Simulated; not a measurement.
# TePb: other elements on the same sites, part 3 of 4

Aim: put other elements on the sites of TePb (Te → S; Pb → Mg), relax each crystal within the symmetry of the start, and see how size, gap and stability follow.

DFT r2SCAN, scalar-relativistic, plane waves, PAW.

**11. The relaxation (MgTe)**

Input file input.yaml:

```yaml
crystal:
  lattice:
    - [0.0, 3.2273524955, 3.2273524955]
    - [3.2273524955, 0.0, 3.2273524955]
    - [3.2273524955, 3.2273524955, 0.0]
  atoms:
    - { symbol: Te, position: [0.0, 0.0, 0.0] }
    - { symbol: Mg, position: [0.5, 0.5, 0.5] }
basis:
  ecutwfc: 500
kpoints:
  mp_grid: { grid: [8, 8, 8] }
hamiltonian:
  xc: r2scan
scf:
  occupations: { method: gaussian, width: 0.02 }
output:
  forces: true
  stress: true
  eigenvalues: true
relax:
  adjacent_minimum: "off"
  f_tol: 0.01
  max_steps: 60
  cell: { stress_tol: 0.1 }
```

The program printed:

```text
Warning: RAYON_NUM_THREADS=1 ignored (pool sized by the plan → 1); use --threads N
Engine: dft, aarch64-unknown-linux-gnu
Pseudopotentials: kind: paw
Pseudopotential: Te, paw, valence charge 16, recommended cutoff 500 eV (meta_gga), Te.paw
Pseudopotential: Mg, paw, valence charge 10, recommended cutoff 500 eV (meta_gga), Mg.paw
Functional definition: r2SCAN
  parameter k0 = 0.174
  parameter k1 = 0.065
  parameter a1 = 4.9479
  exchange = r2scan_x(k0 = k0, k1 = k1, a1 = a1)
  correlation = r2scan_c
Crystal: 2 atoms, lattice volume = 67.231 Å³
Basis set: ecut = 500 eV, 1687 PW (Γ), exchange–correlation on 144×144×144 points (64 copies of the dense FFT grid, shifted against one another)
Bands: 17, of which v1, the nominal top of the filled ones, is band 13 counted from 1 (12 counted from 0)
Symmetry: 48 space group operations
Space group: Fm-3m (ITA 225), of the structure as read, at distance tolerance 4.1e-5 Å
k-points: 29 of 512
Non-local potential: Te, projectors of the file, l = 0: 2, l = 1: 2, l = 2: 2, l = 3: 2
Non-local potential: Mg, projectors of the file, l = 0: 3, l = 1: 2, l = 2: 1
PAW form: soft (Blöchl's): semilocal exchange-correlation on the pseudo side does not see the compensation charge
PAW frozen core: Te, regenerated for the run's functional (the file was generated under x = pbe(κ = 0.804, μ = 0.2195149727645171), c = pbe(β = 0.06672455060314922))
PAW frozen core: Mg, regenerated for the run's functional (the file was generated under x = pbe(κ = 0.804, μ = 0.2195149727645171), c = pbe(β = 0.06672455060314922))
PAW one-centre angular grid: Te, 590 points (default); XC on 160 Gauss nodes
PAW one-centre angular grid: Mg, 302 points (default); XC on 224 Gauss nodes
Initial density: superposition of atomic densities (neutral atoms: chi_scale 0, normalization atom), corrected by the library's trained network
Initial wavefunctions: pseudopotential atomic-orbital guess
Functional: x = r2scan, c = r2scan; τ floored in thin density (d = 2e-4 eV/Å³)
SCF iter   1: F=—  HF=-8922.786415 eV  |F-HF|=—  |Δ(HF+E_count)|=         —  Δρ=4.97e-3  dr2=1.16e-2  dr2_τ=8.36e-4  ethr=1.77e-3  ⟨swp⟩=5.8  Hψ=2647  notcnv=0
preconditioner: auto → none  [insulator: Δε(μ)=0.795 eV  Ē_g=9.046 eV  σ=0.020 eV  W_gap=1.00  n_scr=14 (ndim 8)  ℏωp=12.8 eV  f_vac=0.010  D(μ)=0.00/eV (n_scr^D=0)  ε∞_Penn≈3.0]
SCF iter   2: F=—  HF=-8922.794229 eV  |F-HF|=—  |Δ(HF+E_count)|=   7.81e-3  Δρ=2.04e-3  dr2=2.64e-3  dr2_τ=4.68e-5  ethr=4.47e-5  ⟨swp⟩=2.1  Hψ=1222  notcnv=0
SCF iter   3: F=—  HF=-8922.794608 eV  |F-HF|=—  |Δ(HF+E_count)|=   3.79e-4  Δρ=3.61e-4  dr2=7.96e-5  dr2_τ=2.27e-6  ethr=1.02e-5  ⟨swp⟩=3.0  Hψ=986  notcnv=0
SCF iter   4: F=—  HF=-8922.794608 eV  |F-HF|=—  |Δ(HF+E_count)|=   6.79e-7  Δρ=9.32e-5  dr2=5.38e-6  dr2_τ=5.42e-8  ethr=3.06e-7  ⟨swp⟩=2.1  Hψ=619  notcnv=0
SCF iter   5: F=—  HF=-8922.794609 eV  |F-HF|=—  |Δ(HF+E_count)|=   1.54e-7  Δρ=1.85e-5  dr2=3.46e-7  dr2_τ=5.68e-9  ethr=2.07e-8  ⟨swp⟩=2.0  Hψ=754  notcnv=0
SCF iter   6: F=-8922.794609 eV  HF=-8922.794609 eV  |F-HF|=5.40e-9  |Δ(HF+E_count)|=   2.40e-8  Δρ=2.98e-6  dr2=5.79e-9  dr2_τ=1.89e-10  ethr=3.85e-10  ⟨swp⟩=6.7  Hψ=2366  notcnv=0
SCF 1 converged in 6 iterations: F = -8922.794609 eV  dr2 = 5.79e-9
relax step   1: F+E_penalty+E_count = -8922.79460858 eV  Δ(F+E_penalty+E_count) = +0.000e0 eV  max|allowed force component| = 2.811e-28 eV/Å  Δτ_max = 0.0000 Å  P = -7.344 GPa  Ω = 67.231 Å³  (6 SCF iters, dr2 threshold 1.00e-7 eV, accepted)
Crystal: 2 atoms, lattice volume = 57.870 Å³
Basis set: ecut = 500 eV, 1459 PW (Γ), exchange–correlation on 144×144×144 points (64 copies of the dense FFT grid, shifted against one another)
Initial density: handed on by an earlier stage of this run
Initial wavefunctions: those handed on with the density
iter 1 solved again at ethr=5.00e-5 eV; its pass at ethr=3.10e-3 eV (dr2=1.30e-2 eV) is discarded
SCF iter   1: F=—  HF=-8923.033254 eV  |F-HF|=—  |Δ(HF+E_count)|=         —  Δρ=3.38e-3  dr2=1.31e-2  dr2_τ=4.78e-2  ethr=5.00e-5  ⟨swp⟩=2.0  Hψ=3559  notcnv=0
preconditioner: auto → none  [insulator: Δε(μ)=0.667 eV  Ē_g=9.685 eV  σ=0.020 eV  W_gap=1.00  n_scr=14 (ndim 8)  ℏωp=13.8 eV  f_vac=0.000  D(μ)=0.00/eV (n_scr^D=0)  ε∞_Penn≈3.0]
SCF iter   2: F=—  HF=-8923.137606 eV  |F-HF|=—  |Δ(HF+E_count)|=   1.04e-1  Δρ=1.88e-3  dr2=2.12e-3  dr2_τ=5.03e-5  ethr=5.00e-5  ⟨swp⟩=3.2  Hψ=1114  notcnv=0
SCF iter   3: F=—  HF=-8923.138958 eV  |F-HF|=—  |Δ(HF+E_count)|=   1.35e-3  Δρ=9.94e-4  dr2=4.65e-4  dr2_τ=1.66e-5  ethr=8.14e-6  ⟨swp⟩=2.0  Hψ=725  notcnv=0
SCF iter   4: F=—  HF=-8923.139453 eV  |F-HF|=—  |Δ(HF+E_count)|=   4.95e-4  Δρ=1.23e-4  dr2=1.04e-5  dr2_τ=2.42e-7  ethr=1.79e-6  ⟨swp⟩=2.0  Hψ=725  notcnv=0
SCF iter   5: F=—  HF=-8923.139449 eV  |F-HF|=—  |Δ(HF+E_count)|=   3.50e-6  Δρ=2.47e-5  dr2=1.89e-7  dr2_τ=7.41e-9  ethr=7.69e-10  ⟨swp⟩=5.2  Hψ=2958  notcnv=0
SCF iter   6: F=-8923.139450 eV  HF=-8923.139450 eV  |F-HF|=2.76e-9  |Δ(HF+E_count)|=   3.38e-7  Δρ=1.95e-6  dr2=4.00e-9  dr2_τ=9.35e-11  ethr=7.27e-10  ⟨swp⟩=3.0  Hψ=1807  notcnv=0
SCF 2 converged in 6 iterations: F = -8923.139450 eV  dr2 = 4.00e-9
relax step   2: F+E_penalty+E_count = -8923.13944953 eV  Δ(F+E_penalty+E_count) = -3.448e-1 eV  max|allowed force component| = 1.916e-29 eV/Å  Δτ_max = 0.0000 Å  P = -3.891 GPa  Ω = 57.870 Å³  energy of the carried Pulay correction = +7.743e-4 eV  (6 SCF iters, dr2 threshold 2.00e-7 eV, accepted)
Crystal: 2 atoms, lattice volume = 50.058 Å³
Basis set: ecut = 500 eV, 1243 PW (Γ), exchange–correlation on 144×144×144 points (64 copies of the dense FFT grid, shifted against one another)
iter 1 solved again at ethr=4.32e-5 eV; its pass at ethr=3.10e-3 eV (dr2=1.12e-2 eV) is discarded
SCF iter   1: F=—  HF=-8923.079859 eV  |F-HF|=—  |Δ(HF+E_count)|=         —  Δρ=3.47e-3  dr2=1.14e-2  dr2_τ=4.71e-2  ethr=4.32e-5  ⟨swp⟩=2.0  Hψ=3657  notcnv=0
preconditioner: auto → none  [insulator: Δε(μ)=0.769 eV  Ē_g=10.442 eV  σ=0.020 eV  W_gap=1.00  n_scr=14 (ndim 8)  ℏωp=14.8 eV  f_vac=0.000  D(μ)=0.00/eV (n_scr^D=0)  ε∞_Penn≈3.0]
SCF iter   2: F=—  HF=-8923.185609 eV  |F-HF|=—  |Δ(HF+E_count)|=   1.06e-1  Δρ=1.98e-3  dr2=1.90e-3  dr2_τ=4.65e-5  ethr=4.32e-5  ⟨swp⟩=3.1  Hψ=1118  notcnv=0
SCF iter   3: F=—  HF=-8923.187111 eV  |F-HF|=—  |Δ(HF+E_count)|=   1.50e-3  Δρ=1.03e-3  dr2=4.25e-4  dr2_τ=1.46e-5  ethr=7.30e-6  ⟨swp⟩=2.0  Hψ=733  notcnv=0
SCF iter   4: F=—  HF=-8923.187565 eV  |F-HF|=—  |Δ(HF+E_count)|=   4.54e-4  Δρ=1.37e-4  dr2=9.22e-6  dr2_τ=3.30e-7  ethr=1.63e-6  ⟨swp⟩=2.0  Hψ=725  notcnv=0
SCF iter   5: F=—  HF=-8923.187566 eV  |F-HF|=—  |Δ(HF+E_count)|=   1.38e-6  Δρ=2.66e-5  dr2=1.51e-7  dr2_τ=7.73e-9  ethr=7.69e-10  ⟨swp⟩=5.1  Hψ=3038  notcnv=0
SCF iter   6: F=-8923.187566 eV  HF=-8923.187566 eV  |F-HF|=1.10e-8  |Δ(HF+E_count)|=   2.86e-7  Δρ=5.64e-6  dr2=1.09e-8  dr2_τ=5.03e-10  ethr=5.80e-10  ⟨swp⟩=2.9  Hψ=2066  notcnv=0
SCF 3 converged in 6 iterations: F = -8923.187566 eV  dr2 = 1.09e-8
relax step   3: F+E_penalty+E_count = -8923.18756643 eV  Δ(F+E_penalty+E_count) = -4.812e-2 eV  max|allowed force component| = 1.482e-29 eV/Å  Δτ_max = 0.0000 Å  P = +2.790 GPa  Ω = 50.058 Å³  energy of the carried Pulay correction = +1.515e-3 eV  (6 SCF iters, dr2 threshold 2.00e-7 eV, accepted)
Crystal: 2 atoms, lattice volume = 53.049 Å³
Basis set: ecut = 500 eV, 1363 PW (Γ), exchange–correlation on 144×144×144 points (64 copies of the dense FFT grid, shifted against one another)
iter 1 solved again at ethr=6.96e-6 eV; its pass at ethr=3.10e-3 eV (dr2=1.81e-3 eV) is discarded
SCF iter   1: F=—  HF=-8923.188417 eV  |F-HF|=—  |Δ(HF+E_count)|=         —  Δρ=1.42e-3  dr2=1.93e-3  dr2_τ=8.52e-3  ethr=6.96e-6  ⟨swp⟩=2.0  Hψ=3571  notcnv=0
preconditioner: auto → none  [insulator: Δε(μ)=1.061 eV  Ē_g=10.186 eV  σ=0.020 eV  W_gap=1.00  n_scr=14 (ndim 8)  ℏωp=14.4 eV  f_vac=0.001  D(μ)=0.00/eV (n_scr^D=0)  ε∞_Penn≈3.0]
SCF iter   2: F=—  HF=-8923.208085 eV  |F-HF|=—  |Δ(HF+E_count)|=   1.97e-2  Δρ=7.59e-4  dr2=3.09e-4  dr2_τ=7.30e-6  ethr=6.96e-6  ⟨swp⟩=2.4  Hψ=1009  notcnv=0
SCF iter   3: F=—  HF=-8923.208251 eV  |F-HF|=—  |Δ(HF+E_count)|=   1.66e-4  Δρ=3.54e-4  dr2=5.28e-5  dr2_τ=1.94e-6  ethr=1.19e-6  ⟨swp⟩=2.2  Hψ=688  notcnv=0
SCF iter   4: F=—  HF=-8923.208306 eV  |F-HF|=—  |Δ(HF+E_count)|=   5.51e-5  Δρ=4.23e-5  dr2=1.26e-6  dr2_τ=2.43e-8  ethr=2.03e-7  ⟨swp⟩=2.0  Hψ=609  notcnv=0
SCF iter   5: F=-8923.208306 eV  HF=-8923.208306 eV  |F-HF|=4.44e-8  |Δ(HF+E_count)|=   1.32e-7  Δρ=9.24e-6  dr2=3.08e-8  dr2_τ=8.25e-10  ethr=7.69e-10  ⟨swp⟩=7.0  Hψ=2584  notcnv=0
SCF 4 converged in 5 iterations: F = -8923.208306 eV  dr2 = 3.08e-8
relax step   4: F+E_penalty+E_count = -8923.20830646 eV  Δ(F+E_penalty+E_count) = -2.074e-2 eV  max|allowed force component| = 2.007e-29 eV/Å  Δτ_max = 0.0000 Å  P = -0.382 GPa  Ω = 53.049 Å³  energy of the carried Pulay correction = +1.220e-3 eV  (5 SCF iters, dr2 threshold 2.00e-7 eV, accepted)
Crystal: 2 atoms, lattice volume = 52.670 Å³
iter 1 solved again at ethr=1.06e-7 eV; its pass at ethr=3.10e-3 eV (dr2=2.77e-5 eV) is discarded
SCF iter   1: F=—  HF=-8923.208562 eV  |F-HF|=—  |Δ(HF+E_count)|=         —  Δρ=1.73e-4  dr2=3.02e-5  dr2_τ=1.24e-4  ethr=1.06e-7  ⟨swp⟩=3.2  Hψ=3469  notcnv=0
preconditioner: auto → none  [insulator: Δε(μ)=0.987 eV  Ē_g=10.225 eV  σ=0.020 eV  W_gap=1.00  n_scr=14 (ndim 8)  ℏωp=14.5 eV  f_vac=0.000  D(μ)=0.00/eV (n_scr^D=0)  ε∞_Penn≈3.0]
SCF iter   2: F=—  HF=-8923.208828 eV  |F-HF|=—  |Δ(HF+E_count)|=   2.66e-4  Δρ=9.14e-5  dr2=4.56e-6  dr2_τ=1.05e-7  ethr=1.06e-7  ⟨swp⟩=2.0  Hψ=978  notcnv=0
SCF iter   3: F=—  HF=-8923.208830 eV  |F-HF|=—  |Δ(HF+E_count)|=   2.39e-6  Δρ=4.60e-5  dr2=8.97e-7  dr2_τ=3.21e-8  ethr=1.75e-8  ⟨swp⟩=2.3  Hψ=699  notcnv=0
SCF iter   4: F=-8923.208831 eV  HF=-8923.208831 eV  |F-HF|=6.98e-9  |Δ(HF+E_count)|=   8.81e-7  Δρ=5.95e-6  dr2=2.21e-8  dr2_τ=5.48e-10  ethr=7.69e-10  ⟨swp⟩=6.0  Hψ=2286  notcnv=0
SCF 5 converged in 4 iterations: F = -8923.208831 eV  dr2 = 2.21e-8
relax step   5: F+E_penalty+E_count = -8923.20883111 eV  Δ(F+E_penalty+E_count) = -5.246e-4 eV  max|allowed force component| = 1.936e-29 eV/Å  Δτ_max = 0.0000 Å  P = -0.029 GPa  Ω = 52.670 Å³  energy of the carried Pulay correction = +1.257e-3 eV  (4 SCF iters, dr2 threshold 2.00e-7 eV, accepted)
Basis set: ecut = 500 eV, 1363 PW (Γ), exchange–correlation on 128×128×128 points (64 copies of the dense FFT grid, shifted against one another)
Initial wavefunctions: pseudopotential atomic-orbital guess (no wavefunctions were taken with the density)
iter 1 solved again at ethr=1.04e-7 eV; its pass at ethr=3.10e-3 eV (dr2=2.71e-5 eV) is discarded
SCF iter   1: F=—  HF=-8923.207712 eV  |F-HF|=—  |Δ(HF+E_count)|=         —  Δρ=1.01e-4  dr2=5.81e-7  dr2_τ=7.06e-6  ethr=1.04e-7  ⟨swp⟩=3.9  Hψ=4117  notcnv=0
preconditioner: auto → none  [insulator: Δε(μ)=0.997 eV  Ē_g=10.226 eV  σ=0.020 eV  W_gap=1.00  n_scr=14 (ndim 8)  ℏωp=14.5 eV  f_vac=0.000  D(μ)=0.00/eV (n_scr^D=0)  ε∞_Penn≈3.0]
SCF iter   2: F=—  HF=-8923.207717 eV  |F-HF|=—  |Δ(HF+E_count)|=   5.34e-6  Δρ=5.13e-5  dr2=1.73e-7  dr2_τ=5.68e-8  ethr=2.23e-9  ⟨swp⟩=2.0  Hψ=870  notcnv=0
SCF iter   3: F=—  HF=-8923.207718 eV  |F-HF|=—  |Δ(HF+E_count)|=   9.13e-7  Δρ=7.55e-6  dr2=7.14e-9  dr2_τ=9.09e-10  ethr=6.65e-10  ⟨swp⟩=2.0  Hψ=870  notcnv=0
SCF iter   4: F=—  HF=-8923.207718 eV  |F-HF|=—  |Δ(HF+E_count)|=   2.04e-8  Δρ=1.12e-6  dr2=2.97e-10  dr2_τ=2.13e-11  ethr=2.74e-11  ⟨swp⟩=2.0  Hψ=870  notcnv=0
SCF iter   5: F=-8923.207718 eV  HF=-8923.207718 eV  |F-HF|=1.82e-11  |Δ(HF+E_count)|=  5.71e-10  Δρ=1.57e-7  dr2=8.31e-12  dr2_τ=9.58e-13  ethr=1.00e-12  ⟨swp⟩=5.3  Hψ=1927  notcnv=0
SCF 6 converged in 5 iterations: F = -8923.207718 eV  dr2 = 8.31e-12
relax step   6: F+E_penalty+E_count = -8923.20771819 eV  Δ(F+E_penalty+E_count) = +1.113e-3 eV  max|allowed force component| = 1.900e-29 eV/Å  Δτ_max = 0.0000 Å  P = -0.030 GPa  Ω = 52.670 Å³  stress off target by 3.01e-2 GPa  SCF on the basis re-selected at this cell (its energy is not comparable with the rows above)  (5 SCF iters)
basis re-selected at this cell: Δ(F+E_penalty+E_count) = +1.113e-3 eV, ΔP = -0.001 GPa vs the last step (what re-selecting the basis moved, of the pressure what is left beyond the Pulay correction that the steps carried, after the strain that the cell walked since its last selection, with what the two solves' SCF thresholds leave and, on support functions, any second-order correction that the steps lacked; it is no measure of the basis error at this ecutwfc). The dense FFT grid was sized anew with the basis: this SCF ran on 32×32×32 points, the steps before it on 36×36×36, so part of this shift can come from that change (see relax.cell in the input reference). This SCF's stress stands 3.01e-2 GPa from its target on what of the cell is left free (relax.cell.stress_tol is 1.00e-1 GPa) and its largest allowed force component is 1.90e-29 eV/Å (relax.f_tol is 1.00e-2 eV/Å): within both
SCF converged after 5 iterations
Free energy (F): -8923.207718 eV
Harris-Foulkes:  -8923.207718 eV  (|F-HF|=1.82e-11)
Internal energy: -8923.207718 eV  (E = F + TS)
E sigma→0 (E₀):  -8923.207718 eV
Fermi energy:    7.965196 eV
--- Per-component energies (eV) ---
  E_band       = -627.807969
  E_kinetic    = 256.774102
  E_local      = -2793.722552  (includes V_loc(G=0)·N_el)
  E_nonlocal   = -214.155566
  E_hartree    = 1351.689265
  E_xc         = -143.011908
  E_vxc        = -151.691524  (∫ρ·V_xc dr)
  E_paw        = -4984.144474  (= ΣΔE_a)
  E_vpaw       = -437.616380  (= ΣTr[D̂ρ^β])
  E_aug_tail   = -0.000036  (compensation charges beyond the density's cutoff)
  E_vtau       = 9.225471  (kinetic-family band-sum trace: ∫τ·v_τ [+ j·A + Jᵃ·Aᵃ] dr)
  E_ewald      = -2396.895197
  E_core_change = 0.258647  (= ΣΔE_core)
  E_smearing   = -0.000000  (= −TS)
  E_closure    = -0.000000  (closes the sum)
  Σ components = -8923.207718   (vs F -8923.207718, Δ=0.00e0)
--- Forces (eV/Å), atoms counted from 1 ---
  atom   1  Te    -0.00000000     0.00000000     0.00000000
  atom   2  Mg     0.00000000    -0.00000000     0.00000000
  max |Σ_I F_I| component: 3.86e-29 eV/Å
--- Stress (GPa, compression-positive) ---
       -0.030089      -0.000000      -0.000000
       -0.000000      -0.030089      -0.000000
       -0.000000       0.000000      -0.030089
  P = ⅓ Tr σ = -0.0301 GPa (-0.301 kbar)
--- Band table (eV; the first three rows and the last of 29) ---
  k-point 0: bands = ["-71.6062", "-36.7024", "-36.7024", "-36.7024", "-28.9530", "-28.9530", "-28.9373", "-28.9373", "-28.9373", "-4.3175", "7.4667", "7.4667", "7.4667", "10.5380", "14.0037", "14.0037", "14.0037"]
  k-point 1: bands = ["-71.6062", "-36.7025", "-36.7024", "-36.7024", "-28.9529", "-28.9529", "-28.9372", "-28.9371", "-28.9371", "-4.1821", "6.3280", "7.3717", "7.3717", "11.3360", "13.8814", "14.1772", "14.1772"]
  k-point 2: bands = ["-71.6062", "-36.7029", "-36.7025", "-36.7025", "-28.9527", "-28.9527", "-28.9369", "-28.9365", "-28.9365", "-3.8133", "4.5537", "7.1677", "7.1677", "11.6088", "13.3809", "13.3809", "14.7327"]
  k-point 28: bands = ["-71.6062", "-36.7030", "-36.7030", "-36.7029", "-28.9535", "-28.9519", "-28.9362", "-28.9362", "-28.9340", "-2.7269", "4.1932", "4.1932", "4.7772", "11.2225", "13.3884", "14.4783", "14.4783"]
--- Relaxed structure (5 steps of the walk, 5 accepted, 1 SCFs on fresh bases) ---
  F+E_penalty+E_count = -8923.20771819 eV   max|allowed force component| = 1.900e-29 eV/Å   (the final SCF, on the basis selected at the relaxed cell)
  cell:  # Å, volume = 52.6699 Å³
    - [-1.6432574806088276e-33, 2.9751638526567756, 2.9751638526567756]
    - [2.9751638526567756, 3.566760423026913e-34, 2.9751638526567756]
    - [2.9751638526567756, 2.9751638526567756, -4.8406034312508105e-34]
  atoms:
    - { symbol: Te, position: [4.376183351059133e-34, -4.177265926009625e-34, -2.1880916755236803e-34] }
    - { symbol: Mg, position: [0.5, 0.5, 0.5] }
```

Run time: 61 s. Hardware: 1 thread of an Arm CPU, shared host; peak memory 0.54 GiB.

Relaxation path:

| step | E - E(step 1) (eV/cell) | largest force component (eV/Å) | pressure (GPa) | volume (Å³) |
| --- | --- | --- | --- | --- |
| 1 | 0.0000 | 0.0000 | -7.34 | 67.23 |
| 2 | -0.3448 | 0.0000 | -3.89 | 57.87 |
| 3 | -0.3930 | 0.0000 | 2.79 | 50.06 |
| 4 | -0.4137 | 0.0000 | -0.38 | 53.05 |
| 5 | -0.4142 | 0.0000 | -0.03 | 52.67 |
| 6 | -0.4131 | 0.0000 | -0.03 | 52.67 |

Step 1 is the start. Step 6 repeats the geometry before it on a plane-wave basis chosen anew for that cell, so its energy need not be comparable with the rows above.

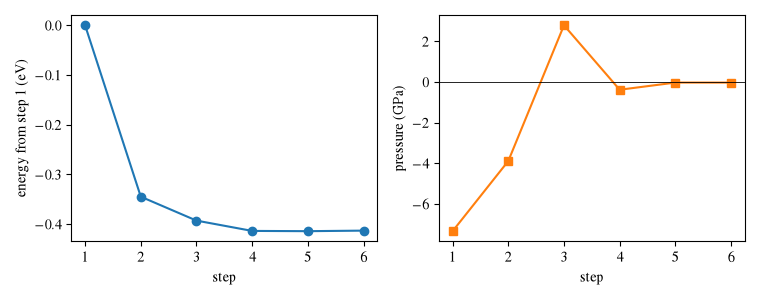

Energy and pressure along the relaxation.

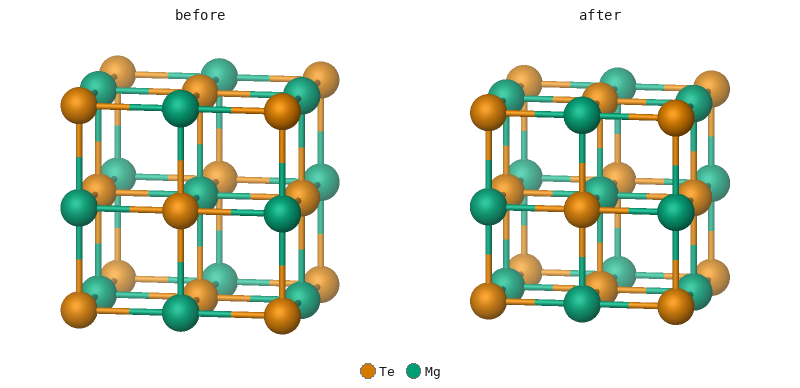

Before and after, at one scale.

Lengths and angles in the start's conventional setting:

|  | before | after | change |
| --- | --- | --- | --- |
| a (Å) | 6.455 | 5.950 | -7.8 % |
| b (Å) | 6.455 | 5.950 | -7.8 % |
| c (Å) | 6.455 | 5.950 | -7.8 % |
| volume (Å³/atom) | 33.62 | 26.33 | -21.7 % |
| shortest distance (Å) | 3.227 | 2.975 | -7.8 % |
| space group (0.01 Å) | Fm-3m | Fm-3m | same |

Forces and stress were held to the start's 48 operations: a distortion of lower symmetry was not tested.

(Continued in part 4 of 4.)
